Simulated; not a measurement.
Run report: Sn32BO31, geometry relaxation (part 4 of 4)

The same run, continued: Sn32BO31 (defect cell, 64 atoms in the cell); DFT PBE, scalar-relativistic, plane waves, PAW, spin-polarised; cutoff 420 eV, 1×1×1 k-mesh, Gaussian smearing of 0.05 eV, collinear spins. The structure derives from an entry of the Crystallography Open Database.

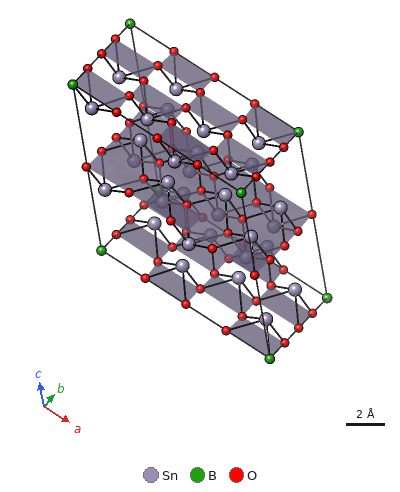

*The geometry at step 3 of the log (polyhedral view of the cell of the calculation, seen slightly off an axis; polyhedra are completed across the faces of the cell).*

## Trajectory as extended XYZ (Å, eV, eV/Å), 3 of the 6 frames kept, from step=1 to step=6
```
64
Lattice="-7.5972 -7.5972 0.0000 7.5972 -7.5972 0.0000 0.0000 7.5972 9.6816" Properties=species:S:1:pos:R:3:forces:R:3 step=1 energy=-210516.52266
Sn   -5.6979   -3.7986    5.9876   -0.1232   0.0607   0.6991
Sn   -5.7109   -7.5916    1.0990    0.6833   0.1573   1.3810
Sn   -1.8993   -3.7986    5.9876    0.1346  -0.0486   0.6893
Sn   -1.8993  -11.3958    1.1468    0.1942  -0.0544   0.5843
Sn   -1.8993    0.0000    5.9876    0.0142  -0.0155   0.7058
Sn   -1.8993   -7.5972    1.1468    0.0318  -0.0158   0.6925
Sn   -1.8993   -7.5972    5.9876   -0.0346  -0.0150   0.5930
Sn   -1.8993   -3.7986    1.1468   -0.0850   0.0322   0.6576
Sn    1.8993  -11.3958    1.1468   -0.1667  -0.0185   0.5971
Sn    1.8993    0.0000    5.9876   -0.0102  -0.0144   0.7232
Sn    1.8993   -7.5972    1.1468   -0.0294  -0.0221   0.6617
Sn    1.8993   -7.5972    5.9876    0.0237  -0.0013   0.6019
Sn    1.8993   -3.7986    1.1468    0.0402  -0.0594   0.8392
Sn    1.8993   -3.7986    5.9876   -0.1309  -0.0434   0.7035
Sn    5.6616   -7.5755    1.1584   -0.1671  -0.1342   0.9402
Sn    5.6979   -3.7986    5.9876    0.1167   0.0789   0.6783
Sn   -3.7986   -5.6979    3.6940   -0.0695  -0.1242  -0.7103
Sn   -3.7986   -1.8993    3.6940    0.0443   0.1195  -0.7177
Sn   -3.7986   -1.8993    8.5348   -0.0819  -0.0159  -0.5668
Sn   -3.7986    1.8993    8.5348   -0.1210   0.0405  -0.6291
Sn   -0.0120   -5.7058    8.4850    0.1084   0.5381  -0.7006
Sn    0.0000   -1.8993    3.6940    0.0228  -0.0203  -0.6167
Sn    0.0000   -1.8993    8.5348    0.0164  -0.1037  -0.6103
Sn    0.0000   -9.4965    3.6940    0.0068   0.0113  -0.7291
Sn    0.0000    1.8993    3.6940    0.0187   0.0181  -0.6344
Sn    0.0000    1.8993    8.5348    0.0145  -0.0776  -0.6884
Sn    0.0000   -5.6979    3.6940    0.0068  -0.0096  -0.7189
Sn   -0.0420    5.6708    8.5781    0.2996  -0.7785  -1.5565
Sn    3.7986   -1.8993    8.5348   -0.1028   0.0169  -0.7590
Sn    3.7986    1.8993    8.5348    0.0558  -0.0352  -0.6405
Sn    3.7986   -5.6979    3.6940    0.0418  -0.1207  -0.7051
Sn    3.7986   -1.8993    3.6940   -0.0740   0.1198  -0.7095
B    -0.0049   -0.0390   -0.0259   -0.2145   0.5174   0.1084
O     0.0000    3.7986    4.8408   -0.0157  -0.1098   0.0209
O     3.7986    0.0000    4.8408    0.1139   0.0107  -0.0020
O    -3.7986   -3.7986    0.0000    0.0792  -0.0758   0.0084
O    -3.7986   -3.7986    4.8408   -0.0139  -0.0137   0.0054
O     3.7986   -3.7986    0.0000    0.0869  -0.1267  -0.0251
O    -3.7986    0.0000    4.8408   -0.1118   0.0050   0.0043
O    -3.7986   -7.5972    0.0000   -0.2708   0.1170   0.0029
O     0.0000   -3.7986    4.8408   -0.0201   0.1153   0.0005
O     0.0000  -11.3958    0.0000   -0.1548   0.0169  -0.1341
O     0.0000    0.0000    4.8408   -0.0210  -0.0038   0.0362
O     0.0000   -7.5972    0.0000   -0.0071   0.0238   0.0046
O     0.0000   -7.5972    4.8408    0.0011   0.0034  -0.0016
O     0.0000   -3.7986    0.0000   -0.1031   0.0856   0.0202
O     3.7986   -7.5972    0.0000    0.0241   0.1129   0.0476
O     3.7986   -3.7986    4.8408    0.0472  -0.0003   0.0054
O    -5.7528   -5.6638   -0.0117    1.0276   0.4786  -0.0984
O     1.8993    1.8993    4.8408    0.0250   0.1800   0.0412
O    -5.6979   -1.8993    4.8408    0.1563  -0.0237  -0.0392
O     1.8927   -1.9107    0.0547    0.7766  -0.6730  -0.3022
O    -1.8993   -5.6979    4.8408   -0.1779   0.0112  -0.0335
O     5.7460   -5.7271    0.0038   -0.9983   0.9140  -0.0269
O    -1.9142   -1.8709   -0.0299   -0.8515  -0.9511   0.2697
O    -1.8993   -1.8993    4.8408    0.0010  -0.1494   0.0511
O    -1.8993   -9.4965    0.0000   -0.0568   0.0582  -0.0249
O     5.6979   -1.8993    4.8408   -0.1735  -0.0446  -0.0574
O    -1.8993    1.8993    4.8408   -0.0152   0.1873   0.0869
O    -1.8993   -5.6979    0.0000    0.0233  -0.0053   0.0228
O     1.8993   -1.8993    4.8408    0.0149  -0.1490   0.0798
O     1.8993   -9.4965    0.0000    0.0181   0.0410   0.0165
O     1.8993   -5.6979    0.0000   -0.0322  -0.0104  -0.0592
O     1.8993   -5.6979    4.8408    0.1648  -0.0069  -0.0832
64
Lattice="-7.5972 -7.5972 0.0000 7.5972 -7.5972 0.0000 0.0000 7.5972 9.6816" Properties=species:S:1:pos:R:3:forces:R:3 step=3 energy=-210517.48766
Sn   -5.6994   -3.7371    6.0242   -0.0249  -0.0090  -0.0129
Sn   -5.6508   -7.6036    1.1947    0.0681   0.0228   0.0424
Sn   -1.9001   -3.8630    6.0258    0.0396  -0.0238   0.0075
Sn   -1.9219  -11.3773    1.1924    0.0318  -0.0519  -0.0118
Sn   -1.8781   -0.0053    6.0475    0.0117   0.0037   0.0578
Sn   -1.9140   -7.6016    1.1828    0.0479   0.0093   0.0104
Sn   -1.9313   -7.6060    5.9772    0.0354   0.0115   0.0590
Sn   -1.9166   -3.8095    1.1950    0.0287   0.0432   0.0196
Sn    1.9078  -11.3886    1.1950   -0.0330  -0.0252  -0.0091
Sn    1.8781    0.0026    6.0514    0.0029   0.0019   0.0403
Sn    1.9026   -7.5911    1.1816   -0.0303  -0.0033  -0.0257
Sn    1.9417   -7.5957    5.9759   -0.0617   0.0033   0.0288
Sn    1.9049   -3.8077    1.1860   -0.0116   0.0260  -0.0082
Sn    1.9053   -3.8693    6.0268   -0.0490  -0.0014   0.0003
Sn    5.6288   -7.5916    1.1926   -0.0493   0.0086   0.0591
Sn    5.7034   -3.7331    6.0260    0.0193   0.0113  -0.0240
Sn   -3.8586   -5.7055    3.6500   -0.0120  -0.0236   0.0193
Sn   -3.7337   -1.9033    3.6498    0.0075   0.0355  -0.0064
Sn   -3.7949   -1.9067    8.4930   -0.0319   0.0010  -0.0212
Sn   -3.7860    1.9146    8.4970   -0.0560  -0.0064  -0.0006
Sn    0.0008   -5.6211    8.4800   -0.0184   0.0640  -0.0435
Sn    0.0083   -1.9403    3.7038   -0.0073   0.0587  -0.0422
Sn    0.0004   -1.8988    8.5090   -0.0059   0.0074   0.0181
Sn    0.0059   -9.4739    3.6276   -0.0128   0.0015  -0.0493
Sn   -0.0030    1.9311    3.7001    0.0075  -0.0516  -0.0564
Sn   -0.0091    1.9004    8.5083    0.0061  -0.0374  -0.0044
Sn   -0.0019   -5.7221    3.6306   -0.0049  -0.0018  -0.0547
Sn   -0.0187    5.6259    8.4726    0.0232  -0.0542  -0.0357
Sn    3.7791   -1.9150    8.4980    0.0272   0.0120  -0.0139
Sn    3.7845    1.9169    8.4917    0.0486  -0.0176  -0.0097
Sn    3.8673   -5.6989    3.6477    0.0122  -0.0322   0.0077
Sn    3.7314   -1.8971    3.6498    0.0057   0.0287   0.0243
B    -0.0090   -0.0012   -0.0207    0.0028  -0.0060  -0.0030
O     0.0024    3.8607    4.8426   -0.0082   0.0119   0.0016
O     3.7380   -0.0040    4.8324   -0.0312   0.0050  -0.0011
O    -3.8016   -3.8019    0.0110    0.0125  -0.0091  -0.0067
O    -3.7988   -3.8023    4.8346    0.0077   0.0033   0.0113
O     3.7886   -3.7967    0.0040    0.0258   0.0090  -0.0244
O    -3.7306   -0.0031    4.8217    0.0011   0.0108   0.0286
O    -3.8231   -7.5875   -0.0017    0.0320  -0.0287  -0.0479
O     0.0040   -3.8676    4.8528   -0.0043   0.0050  -0.0271
O    -0.0100  -11.4032    0.0166    0.0090   0.0481   0.0164
O     0.0013   -0.0033    4.8425   -0.0052   0.0013   0.0222
O    -0.0040   -7.5998    0.0087   -0.0012   0.0082   0.0023
O     0.0024   -7.5983    4.8371    0.0181  -0.0054   0.0062
O    -0.0045   -3.7874    0.0086   -0.0231   0.0050   0.0136
O     3.8064   -7.5942   -0.0137   -0.0049   0.0019  -0.0146
O     3.8014   -3.7979    4.8347    0.0014  -0.0137   0.0104
O    -5.6429   -5.6175   -0.0149    0.0266  -0.0255   0.0176
O     1.8678    1.9392    4.8901    0.0309   0.0716   0.0218
O    -5.6531   -1.8698    4.7843    0.0823  -0.0162  -0.0083
O     1.9615   -1.9644   -0.0062   -0.0075  -0.0272   0.0424
O    -1.9407   -5.7350    4.7860   -0.0829   0.0530  -0.0074
O     5.6255   -5.6237    0.0077   -0.0292   0.0168  -0.0060
O    -1.9770   -1.9691    0.0023    0.0030  -0.0224  -0.0263
O    -1.8630   -1.9461    4.8952   -0.0462  -0.0789  -0.0074
O    -1.9042   -9.4886   -0.0059    0.0054   0.0251   0.0009
O     5.6572   -1.8690    4.7686   -0.0724  -0.0435  -0.0006
O    -1.8635    1.9418    4.9099   -0.0576   0.0716  -0.0134
O    -1.8971   -5.7032    0.0147    0.0144  -0.0295  -0.0132
O     1.8695   -1.9438    4.9135    0.0246  -0.0811  -0.0163
O     1.8940   -9.4928    0.0122   -0.0132   0.0133   0.0064
O     1.8892   -5.7022   -0.0116   -0.0206  -0.0099   0.0342
O     1.9454   -5.7316    4.7657    0.0964   0.0253   0.0231
64
Lattice="-7.5972 -7.5972 0.0000 7.5972 -7.5972 0.0000 0.0000 7.5972 9.6816" Properties=species:S:1:pos:R:3:forces:R:3 step=6 energy=-210517.50043
Sn   -5.7059   -3.7218    6.0205    0.0047   0.0006  -0.0015
Sn   -5.6367   -7.5998    1.2011   -0.0154   0.0005  -0.0189
Sn   -1.8939   -3.8776    6.0198   -0.0037   0.0017   0.0011
Sn   -1.9102  -11.3842    1.1880   -0.0020   0.0015  -0.0052
Sn   -1.8740   -0.0017    6.0671   -0.0052   0.0021  -0.0007
Sn   -1.9095   -7.5988    1.1805    0.0032   0.0004  -0.0010
Sn   -1.9352   -7.6002    5.9798    0.0042   0.0023  -0.0017
Sn   -1.9168   -3.8079    1.1915    0.0005  -0.0011  -0.0044
Sn    1.9073  -11.3858    1.1892    0.0011   0.0036  -0.0005
Sn    1.8714   -0.0001    6.0668    0.0036   0.0023   0.0051
Sn    1.9040   -7.5922    1.1785   -0.0018  -0.0042   0.0053
Sn    1.9323   -7.5972    5.9796   -0.0043   0.0016  -0.0014
Sn    1.9086   -3.8108    1.1890    0.0021  -0.0033  -0.0063
Sn    1.8912   -3.8794    6.0204    0.0031  -0.0015  -0.0039
Sn    5.6312   -7.5958    1.1991    0.0177  -0.0018  -0.0151
Sn    5.7022   -3.7204    6.0201   -0.0035  -0.0024  -0.0002
Sn   -3.8783   -5.7057    3.6577    0.0018   0.0035   0.0040
Sn   -3.7214   -1.8939    3.6577   -0.0035   0.0006   0.0034
Sn   -3.7954   -1.9144    8.4928    0.0000   0.0031  -0.0006
Sn   -3.7951    1.9113    8.4946    0.0010   0.0005  -0.0031
Sn   -0.0009   -5.6170    8.4690    0.0015  -0.0203   0.0124
Sn    0.0003   -1.9298    3.7020   -0.0012   0.0042   0.0030
Sn   -0.0003   -1.8913    8.5073   -0.0010  -0.0006   0.0002
Sn   -0.0007   -9.4662    3.6162    0.0018  -0.0045  -0.0057
Sn   -0.0028    1.9287    3.7016    0.0021  -0.0049   0.0045
Sn   -0.0067    1.8976    8.5079    0.0023  -0.0087   0.0002
Sn   -0.0032   -5.7298    3.6151    0.0031  -0.0003   0.0047
Sn   -0.0051    5.6144    8.4715    0.0025   0.0206   0.0086
Sn    3.7878   -1.9120    8.4931    0.0011   0.0016   0.0041
Sn    3.7924    1.9139    8.4914   -0.0034   0.0000  -0.0022
Sn    3.8764   -5.7054    3.6568   -0.0027   0.0006   0.0065
Sn    3.7174   -1.8941    3.6570   -0.0004  -0.0019   0.0073
B    -0.0014   -0.0007   -0.0224   -0.0027   0.0036  -0.0022
O    -0.0020    3.8811    4.8329    0.0006   0.0001  -0.0039
O     3.7132   -0.0016    4.8406   -0.0025  -0.0001   0.0031
O    -3.8041   -3.7965    0.0040    0.0027  -0.0021  -0.0008
O    -3.7991   -3.7994    4.8395   -0.0010  -0.0002  -0.0021
O     3.7994   -3.7975    0.0042   -0.0064  -0.0013   0.0046
O    -3.7158   -0.0007    4.8404   -0.0021   0.0003   0.0057
O    -3.8204   -7.6022   -0.0111    0.0020   0.0072   0.0006
O    -0.0014   -3.8834    4.8321   -0.0003   0.0037  -0.0051
O     0.0000  -11.4003    0.0058   -0.0003  -0.0020   0.0016
O    -0.0007   -0.0004    4.8547   -0.0019  -0.0003  -0.0073
O    -0.0037   -7.5914    0.0107    0.0019  -0.0119  -0.0016
O    -0.0014   -7.5987    4.8391   -0.0033   0.0004   0.0038
O    -0.0067   -3.7958    0.0109    0.0051   0.0027   0.0078
O     3.8152   -7.5955   -0.0134   -0.0044   0.0025   0.0019
O     3.7967   -3.8003    4.8391   -0.0027   0.0013  -0.0025
O    -5.6334   -5.6255   -0.0013   -0.0008   0.0002   0.0059
O     1.8577    1.9567    4.9092    0.0031  -0.0021   0.0048
O    -5.6405   -1.8603    4.7714   -0.0030  -0.0054  -0.0071
O     1.9601   -1.9775   -0.0011    0.0047  -0.0009  -0.0005
O    -1.9594   -5.7401    4.7716    0.0023   0.0072  -0.0064
O     5.6317   -5.6232   -0.0017   -0.0025   0.0003   0.0043
O    -1.9694   -1.9729   -0.0010    0.0011  -0.0045  -0.0029
O    -1.8593   -1.9572    4.9092   -0.0057  -0.0007   0.0061
O    -1.8955   -9.4869   -0.0030   -0.0001  -0.0054   0.0032
O     5.6371   -1.8610    4.7656    0.0064   0.0000   0.0020
O    -1.8607    1.9563    4.9138   -0.0007  -0.0046  -0.0003
O    -1.9044   -5.7065    0.0049    0.0027   0.0012  -0.0031
O     1.8576   -1.9585    4.9153    0.0024   0.0052  -0.0035
O     1.8927   -9.4834    0.0038   -0.0002  -0.0074  -0.0022
O     1.8952   -5.7046   -0.0053   -0.0013   0.0112  -0.0013
O     1.9558   -5.7396    4.7656   -0.0024   0.0060  -0.0004
```

## Results in brief

```tsv
quantity	value
outcome	converged
electrons treated	637
free energy	−210517.5004 eV
Fermi energy	9.921 eV
net moment of the cell	2.97 μB
integrated absolute moment	3.29 μB
final volume	1117.59 Å³
largest force (length of the vector) at the end	0.024 eV/Å
hardware	8 threads of Arm Neoverse V1, 24 GiB of memory available, shared host
wall time	93 s (CPU time 12 min)
peak memory	2.5 GiB
```

The k-point mesh may be coarse for a cell of this size, so the results may not be converged.
